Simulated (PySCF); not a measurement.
**Density-of-states run, with input and output: Pt (part 1 of 2)**

Pt (1 atom in the cell), computed with Kohn-Sham DFT of a periodic cell in Gaussian orbitals, PBEsol, DZVP-MOLOPT-SR/GTH-PBE, no spin polarisation (PySCF 2.14.0).

The structure derives from an entry of the Crystallography Open Database.

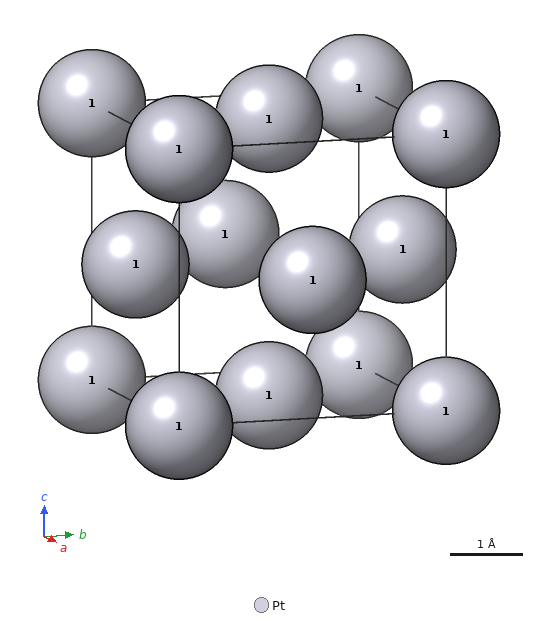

Fig. 1: The input geometry (spheres-only view of the cell 4 times as large as that of the calculation, set on its symmetry axes, seen slightly off an axis; atoms are numbered from 1 in the order of the input). An atom can appear more than once, as a periodic image.

**The input**
```python
import json
import numpy as np
from pyscf.pbc import gto, scf, dft, df

cell = gto.Cell()
cell.basis = 'DZVP-MOLOPT-SR-GTH-q18'
cell.pseudo = 'GTH-PBE-q18'
cell.fromfile('POSCAR', format='poscar')
cell.ke_cutoff = 108  # hartree
cell.exp_to_discard = 0.02
cell.precision = 1e-08
cell.space_group_symmetry = True
cell.symmorphic = False
cell.max_memory = 5880  # MB
cell.verbose = 4
cell.build()

res = {}
kpts = cell.make_kpts([12, 12, 12], space_group_symmetry=True, time_reversal_symmetry=True)
cell.space_group_symmetry = False  # the mesh holds the operations; no search on the supercells of the integral code
mf = dft.KRKS(cell, kpts, xc='pbesol')
mf = mf.multigrid_numint()
mf = mf.smearing(sigma=0.00183747, method='fermi')  # hartree
mf.conv_tol = 1e-07
mf.max_cycle = 60

mf.kernel()
res.update(converged=bool(mf.converged), e_tot=mf.e_tot, nelec=cell.nelectron, nao=cell.nao, mesh=list(map(int, cell.mesh)), a=cell.lattice_vectors().tolist(), coords=cell.atom_coords().tolist(),
           mo_energy=[np.real(x).tolist() for x in mf.mo_energy], mo_occ=[np.real(x).tolist() for x in mf.mo_occ])
res.update(e_free=mf.e_free, e_zero=mf.e_zero)
res.update(kpts=kpts.kpts_scaled_ibz.tolist(), weights=kpts.weights_ibz.tolist())
res['parts'] = {k: float(np.real(v)) for k, v in mf.scf_summary.items() if np.isscalar(v)}
json.dump(res, open('results.json', 'w'))
if not mf.converged:
    raise SystemExit('SCF not converged')

print('levels (eV)')
for i, kp in enumerate(res['kpts'][:40]):
    print('k %7.4f %7.4f %7.4f  ' % tuple(kp), ' '.join('%.3f' % (x * 27.211386) for x in res['mo_energy'][i][:14]))

mf = mf.to_khf()  # unfold to the whole mesh
kpts = mf.kpts
# Mulliken populations
dm, s = np.asarray(mf.make_rdm1()), np.asarray(mf.get_ovlp())
sites = cell.aoslice_by_atom()[:, 2:]
tot = np.einsum('kij,kji->i', dm, s).real / len(kpts)
res['mulliken'] = [cell.atom_charge(i) - tot[a0:a1].sum() for i, (a0, a1) in enumerate(sites)]
print('Mulliken charges', np.round(res['mulliken'], 5))

# density of states, Gaussians of 0.15 eV
e = np.asarray(mf.mo_energy).real.reshape(1, -1) * 27.211386
ef = mf.get_fermi()
ef = np.max(ef) * 27.211386
x = np.arange(-15, 10.01, 0.1) + round(ef, 1)
dos = np.exp(-((x[:, None, None] - e) / 0.15) ** 2 / 2).sum(-1).T / (0.15 * np.sqrt(2 * np.pi) * len(kpts)) * 2
res.update(dos_e=x.tolist(), dos=dos.tolist())
for a, b in zip(x[::5], dos.T[::5]):
    print('%8.2f' % a, ' '.join('%9.4f' % y for y in b))

# density on a uniform mesh
grids = dft.gen_grid.UniformGrids(cell)
grids.mesh = [15, 15, 15]
grids.build()
ni = dft.numint.KNumInt()
rho = [ni.get_rho(cell, x, grids, kpts) for x in [dm]]
np.save('rho.npy', np.reshape(rho, (-1, *grids.mesh)))
res['done'] = True
json.dump(res, open('results.json', 'w'))
```

**File POSCAR**
```
Pt
1.0
    0.0000000000      1.9609000000      1.9609000000
    1.9609000000      0.0000000000      1.9609000000
    1.9609000000      1.9609000000      0.0000000000
Pt
1
Direct
    0.0000000000      0.0000000000      0.0000000000
```

Machine: 4 threads of Intel Xeon (Sapphire Rapids), 32 GiB of memory available, shared host.

Launched with:
```bash
OMP_NUM_THREADS=4 python -u run.py > log
```

**Output**
```
Discarded 0 diffused primitive functions, 0 contracted functions
time reversal: False
k-points in IBZ                         weights
  0:  0.000000,  0.000000,  0.000000    1/1728
  1:  0.500000,  0.500000,  0.000000    3/1728
  2:  0.500000,  0.500000,  0.500000    4/1728
  3:  0.583333,  0.583333,  0.000000    6/1728
  4:  0.583333,  0.583333,  0.583333    8/1728
  5:  0.666667,  0.666667, -0.000000    6/1728
  6:  0.666667,  0.666667,  0.333333    12/1728
  7:  0.666667,  0.666667,  0.666667    8/1728
  8:  0.750000,  0.416667,  0.416667    24/1728
  9:  0.750000,  0.500000,  0.250000    6/1728
 10:  0.750000,  0.750000,  0.000000    6/1728
 11:  0.750000,  0.750000,  0.250000    24/1728
 12:  0.750000,  0.750000,  0.333333    24/1728
 13:  0.750000,  0.750000,  0.416667    24/1728
 14:  0.750000,  0.750000,  0.500000    12/1728
 15:  0.750000,  0.750000,  0.750000    8/1728
 16:  0.833333,  0.416667,  0.416667    12/1728
 17:  0.833333,  0.500000,  0.333333    12/1728
 18:  0.833333,  0.500000,  0.500000    24/1728
 19:  0.833333,  0.583333,  0.250000    24/1728
 20:  0.833333,  0.583333,  0.333333    48/1728
 21:  0.833333,  0.583333,  0.416667    24/1728
 22:  0.833333,  0.583333,  0.583333    24/1728
 23:  0.833333,  0.666667,  0.333333    24/1728
 24:  0.833333,  0.666667,  0.416667    48/1728
 25:  0.833333,  0.666667,  0.500000    24/1728
 26:  0.833333,  0.833333, -0.000000    6/1728
 27:  0.833333,  0.833333,  0.166667    24/1728
 28:  0.833333,  0.833333,  0.250000    24/1728
 29:  0.833333,  0.833333,  0.333333    24/1728
 30:  0.833333,  0.833333,  0.416667    24/1728
 31:  0.833333,  0.833333,  0.500000    24/1728
 32:  0.833333,  0.833333,  0.583333    24/1728
 33:  0.833333,  0.833333,  0.666667    12/1728
 34:  0.833333,  0.833333,  0.833333    8/1728
 35:  0.916667,  0.500000,  0.416667    12/1728
 36:  0.916667,  0.500000,  0.500000    24/1728
 37:  0.916667,  0.583333,  0.333333    24/1728
 38:  0.916667,  0.583333,  0.416667    48/1728
 39:  0.916667,  0.583333,  0.500000    24/1728
 40:  0.916667,  0.583333,  0.583333    24/1728
 41:  0.916667,  0.666667,  0.250000    24/1728
 42:  0.916667,  0.666667,  0.333333    48/1728
 43:  0.916667,  0.666667,  0.416667    48/1728
 44:  0.916667,  0.666667,  0.500000    48/1728
 45:  0.916667,  0.666667,  0.583333    24/1728
 46:  0.916667,  0.666667,  0.666667    24/1728
 47:  0.916667,  0.750000,  0.166667    24/1728
 48:  0.916667,  0.750000,  0.250000    48/1728
 49:  0.916667,  0.750000,  0.333333    48/1728
 50:  0.916667,  0.750000,  0.416667    48/1728
 51:  0.916667,  0.750000,  0.500000    48/1728
 52:  0.916667,  0.750000,  0.583333    48/1728
 53:  0.916667,  0.750000,  0.666667    24/1728
 54:  0.916667,  0.750000,  0.750000    24/1728
 55:  0.916667,  0.833333,  0.416667    24/1728
 56:  0.916667,  0.833333,  0.500000    48/1728
 57:  0.916667,  0.833333,  0.583333    48/1728
 58:  0.916667,  0.833333,  0.666667    48/1728
 59:  0.916667,  0.833333,  0.750000    24/1728
 60:  0.916667,  0.916667, -0.000000    6/1728
 61:  0.916667,  0.916667,  0.083333    24/1728
 62:  0.916667,  0.916667,  0.166667    24/1728
 63:  0.916667,  0.916667,  0.250000    24/1728
 64:  0.916667,  0.916667,  0.333333    24/1728
 65:  0.916667,  0.916667,  0.416667    24/1728
 66:  0.916667,  0.916667,  0.500000    24/1728
 67:  0.916667,  0.916667,  0.583333    24/1728
 68:  0.916667,  0.916667,  0.666667    24/1728
 69:  0.916667,  0.916667,  0.750000    24/1728
 70:  0.916667,  0.916667,  0.833333    12/1728
 71:  0.916667,  0.916667,  0.916667    8/1728

******** <class 'pyscf.pbc.scf.smearing.SmearingKsymAdaptedKRKS'> ********
method = SmearingKsymAdaptedKRKS
initial guess = minao
damping factor = 0
level_shift factor = 0
DIIS = <class 'pyscf.scf.diis.CDIIS'>
diis_start_cycle = 1
diis_space = 8
diis_damp = 0
SCF conv_tol = 1e-07
SCF conv_tol_grad = None
SCF max_cycles = 60
direct_scf = True
direct_scf_tol = 1e-13

******** PBC SCF flags ********
N kpts (BZ) = 1728
N kpts (IBZ) = 72
Exchange divergence treatment (exxdiv) = ewald
    madelung (= occupied orbital energy shift) = 0.05155380447822905
    Total energy shift due to Ewald probe charge = -1/2 * Nelec*madelung = -0.463984240304
DF object = <pyscf.pbc.df.fft.FFTDF object>
XC functionals = pbesol
small_rho_cutoff = 0
Uniform grid, mesh = [27 27 27]
Set gradient conv threshold to 0.000316228
nelec by numeric integration = 18.000000000000014
init E= -117.489494787439
    sigma = 0.00183747  Optimized mu = 0.830260024318  entropy = 0.310192830849
nelec by numeric integration = 18.000000000000007
    Total E(T) = -120.026941374156  Free energy = -120.027511344177  E0 = -120.027226359166
cycle= 1 E= -120.026941374156  delta_E= -2.54  |g|= 2.58  |ddm|= 36.8
    sigma = 0.00183747  Optimized mu = 0.938219175202  entropy = 0.305777848361
nelec by numeric integration = 18.00000000000001
    Total E(T) = -120.01266272503  Free energy = -120.013224582653  E0 = -120.012943653842
cycle= 2 E= -120.01266272503  delta_E= 0.0143  |g|=  2.7  |ddm|= 21.4
    sigma = 0.00183747  Optimized mu = 0.863509010713  entropy = 0.315292696869
nelec by numeric integration = 18.000000000000007
    Total E(T) = -120.074790977987  Free energy = -120.075370318858  E0 = -120.075080648423
cycle= 3 E= -120.074790977987  delta_E= -0.0621  |g|= 0.179  |ddm|= 12.6
    sigma = 0.00183747  Optimized mu = 0.869137431621  entropy = 0.315978893025
nelec by numeric integration = 18.000000000000004
    Total E(T) = -120.075133157248  Free energy = -120.075713758984  E0 = -120.075423458116
cycle= 4 E= -120.075133157248  delta_E= -0.000342  |g|= 0.016  |ddm|= 1.52
    sigma = 0.00183747  Optimized mu = 0.868601630906  entropy = 0.316274466089
nelec by numeric integration = 18.000000000000004
    Total E(T) = -120.075135062034  Free energy = -120.075716206877  E0 = -120.075425634455
cycle= 5 E= -120.075135062034  delta_E= -1.9e-06  |g|= 0.000118  |ddm|= 0.0942
    sigma = 0.00183747  Optimized mu = 0.868598089195  entropy = 0.316276335087
nelec by numeric integration = 18.000000000000004
    Total E(T) = -120.075135058748  Free energy = -120.075716207026  E0 = -120.075425632887
cycle= 6 E= -120.075135058748  delta_E= 3.29e-09  |g|= 1.3e-06  |ddm|= 0.000824
    sigma = 0.00183747  Optimized mu = 0.868598020042  entropy = 0.316276391618
nelec by numeric integration = 18.000000000000004
    Total E(T) = -120.075135058644  Free energy = -120.075716207026  E0 = -120.075425632835
Extra cycle  E= -120.075135058644  delta_E= 1.04e-10  |g|= 1.22e-06  |ddm|= 3.31e-05
converged SCF energy = -120.075135058644
levels (eV)
k  0.0000  0.0000  0.0000   -74.523 -29.198 -29.198 -29.198 13.209 19.766 19.766 19.766 21.984 21.984 43.451 46.648 46.648 46.648
k  0.5000  0.5000  0.0000   -74.486 -29.634 -29.372 -29.372 16.430 16.891 23.648 24.127 24.127 25.121 32.535 35.853 35.853 47.514
k  0.5000  0.5000  0.5000   -74.497 -29.658 -29.265 -29.265 16.156 19.711 19.711 22.857 23.673 23.673 29.454 44.268 44.268 48.494
k  0.5833  0.5833  0.0000   -74.488 -29.606 -29.360 -29.360 16.559 17.045 23.522 23.563 23.646 23.646 34.903 36.495 36.495 47.027
k  0.5833  0.5833  0.5833   -74.498 -29.628 -29.261 -29.261 16.147 19.785 19.785 21.785 23.414 23.414 31.044 44.763 44.763 48.474
k  0.6667  0.6667 -0.0000   -74.495 -29.529 -29.328 -29.328 16.684 17.486 21.347 22.570 22.570 23.190 38.495 38.495 39.139 45.707
k  0.6667  0.6667  0.3333   -74.487 -29.511 -29.510 -29.314 17.651 18.609 19.802 21.710 22.974 27.884 32.284 33.363 40.702 44.624
k  0.6667  0.6667  0.6667   -74.502 -29.545 -29.248 -29.248 15.963 19.973 19.973 20.166 22.789 22.789 34.277 46.242 46.242 48.200
k  0.7500  0.4167  0.4167   -74.486 -29.566 -29.455 -29.335 17.261 18.069 20.541 22.135 23.545 29.276 29.720 34.524 38.782 45.322
k  0.7500  0.5000  0.2500   -74.485 -29.504 -29.504 -29.375 17.847 18.953 18.953 21.579 24.129 30.721 31.822 31.822 35.630 51.847
k  0.7500  0.7500  0.0000   -74.504 -29.421 -29.285 -29.285 15.972 18.148 20.546 21.439 21.439 22.762 41.313 41.313 42.863 44.001
k  0.7500  0.7500  0.2500   -74.491 -29.581 -29.385 -29.319 17.242 18.408 19.967 21.391 23.802 26.573 31.157 38.009 39.725 45.414
k  0.7500  0.7500  0.3333   -74.489 -29.580 -29.420 -29.308 17.469 18.666 19.970 21.198 23.389 28.303 29.390 36.684 40.944 44.619
k  0.7500  0.7500  0.4167   -74.490 -29.555 -29.431 -29.288 17.736 18.884 19.525 21.095 22.615 26.678 32.260 35.919 43.005 44.493
k  0.7500  0.7500  0.5000   -74.496 -29.529 -29.395 -29.265 17.619 18.876 19.284 21.026 21.855 25.457 34.828 36.563 44.923 45.517
k  0.7500  0.7500  0.7500   -74.509 -29.431 -29.232 -29.232 15.264 19.369 20.149 20.149 22.154 22.154 37.883 46.969 47.746 47.746
k  0.8333  0.4167  0.4167   -74.485 -29.600 -29.421 -29.355 16.870 17.412 21.725 22.927 23.815 28.235 30.865 34.294 37.076 46.321
k  0.8333  0.5000  0.3333   -74.485 -29.569 -29.438 -29.374 17.377 17.821 20.487 22.225 24.128 29.502 31.010 33.817 35.616 50.166
k  0.8333  0.5000  0.5000   -74.488 -29.588 -29.399 -29.345 16.981 17.567 21.119 22.451 23.883 26.563 32.350 36.039 37.698 46.214
k  0.8333  0.5833  0.2500   -74.486 -29.520 -29.489 -29.348 18.058 18.707 18.973 21.670 23.629 28.723 32.601 32.830 37.270 49.412
k  0.8333  0.5833  0.3333   -74.486 -29.539 -29.470 -29.361 17.782 18.353 19.560 21.806 23.880 29.573 30.999 33.732 36.402 49.760
k  0.8333  0.5833  0.4167   -74.487 -29.565 -29.425 -29.353 17.556 17.923 19.925 22.348 23.634 27.526 32.776 34.554 36.864 49.421
k  0.8333  0.5833  0.5833   -74.494 -29.548 -29.344 -29.318 17.049 18.002 20.050 21.617 23.663 24.257 34.692 39.468 39.508 45.795
k  0.8333  0.6667  0.3333   -74.487 -29.558 -29.445 -29.332 18.137 18.266 19.440 21.478 23.484 29.205 29.564 36.068 37.798 48.095
```
